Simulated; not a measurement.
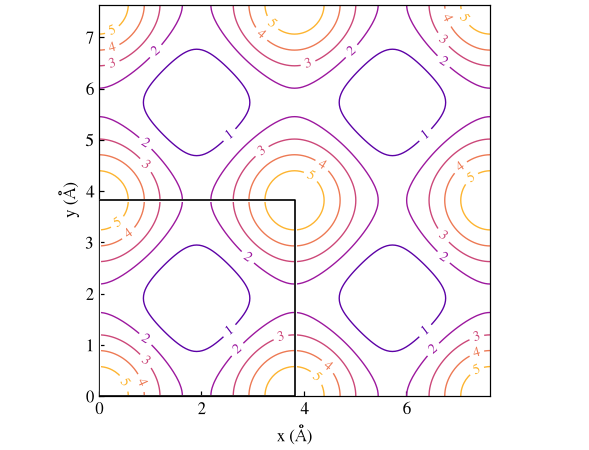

Energy landscape of a bilayer of two SnO sheets (8 atoms in the cell). 
- The upper layer of a bilayer is slid over the lower one; relaxed at each slide: nothing; the origin of the map has Sn5 above Sn4; the distance between the facing planes is held at 4.20 Å.
- Places are given modulo a cell vector. The map is drawn in real space over the plane of the slide.
- The scan uses an 8 × 8 grid; 15 points were computed and 49 follow by symmetry.
- All energies are given in meV/Å² relative to the lowest grid point.
- At a held distance the lowest stacking need not be the one that binds best once the distance relaxes.
- Computed with DFT PBE+D3(BJ), scalar-relativistic, plane waves, PAW. Settings: cutoff 420 eV, k-mesh 7×7×1, gaussian smearing 0.05 eV, no spin polarisation.

In the figure: contour lines labelled in meV/Å², the outline of one cell of the 2 × 2 shown. Between grid points the surface is interpolated. 

**Where are the wells?**

The lowest grid point is at (4/8, 4/8) of the cell vectors. No other kind of well shows on this grid. The highest grid point, (0/8, 0/8) of the cell vectors, lies 5.91 meV/Å² above the lowest. On the interpolated surface the easiest way out of the lowest well to its copy in the next cell or period passes a barrier of about 1.8 meV/Å². Facing atoms of the upper layer at the lowest point: Sn above Sn of a deeper plane, the O behind them above O; at the highest: Sn above Sn, the O behind them above O.

Grid values (meV/Å²):

| second ↓, first → | 0/8 | 1/8 | 2/8 | 3/8 | 4/8 | 5/8 | 6/8 | 7/8 |
| --- | --- | --- | --- | --- | --- | --- | --- | --- |
| 7/8 | 5.27 | 4.69 | 3.33 | 2.04 | 1.53 | 2.04 | 3.33 | 4.69 |
| 6/8 | 3.78 | 3.33 | 2.28 | 1.28 | 0.88 | 1.28 | 2.28 | 3.33 |
| 5/8 | 2.37 | 2.04 | 1.28 | 0.54 | 0.25 | 0.54 | 1.28 | 2.04 |
| 4/8 | 1.80 | 1.53 | 0.88 | 0.25 | 0.00 | 0.25 | 0.88 | 1.53 |
| 3/8 | 2.37 | 2.04 | 1.28 | 0.54 | 0.25 | 0.54 | 1.28 | 2.04 |
| 2/8 | 3.78 | 3.33 | 2.28 | 1.28 | 0.88 | 1.28 | 2.28 | 3.33 |
| 1/8 | 5.27 | 4.69 | 3.33 | 2.04 | 1.53 | 2.04 | 3.33 | 4.69 |
| 0/8 | 5.91 | 5.27 | 3.78 | 2.37 | 1.80 | 2.37 | 3.78 | 5.27 |

The input of one point:

```yaml
crystal:
  lattice:
    - [3.8201636883, 0.0, 0.0]
    - [0.0, 3.8201636883, 0.0]
    - [0.0, 0.0, 22.2260802162]
  atoms:
    - { symbol: Sn, position: [0.75, 0.25, 0.2024648501] }
    - { symbol: O, position: [0.25, 0.25, 0.2556240236] }
    - { symbol: O, position: [0.75, 0.75, 0.2556240236] }
    - { symbol: Sn, position: [0.25, 0.75, 0.3087831971] }
    - { symbol: Sn, position: [0.75, 1.25, 0.4977503906] }
    - { symbol: O, position: [0.25, 1.25, 0.550909564] }
    - { symbol: O, position: [0.75, 1.75, 0.550909564] }
    - { symbol: Sn, position: [0.25, 1.75, 0.6040687375] }
basis:
  ecutwfc: 420
kpoints:
  mp_grid: { grid: [7, 7, 1] }
hamiltonian:
  xc: pbe
  pseudopotentials: { kind: paw, paw: { folder: soft_1 } }
  dispersion: d3bj
scf:
  occupations: { method: gaussian, width: 0.05 }
output:
  forces: true
  eigenvalues: true
efield:
  axis: 3
  dipole_correction: true
  ramp_width: 0.04
```

The whole map (15 points run) took 3.5 min on 2 threads of Arm Neoverse V2, with other jobs on the host.
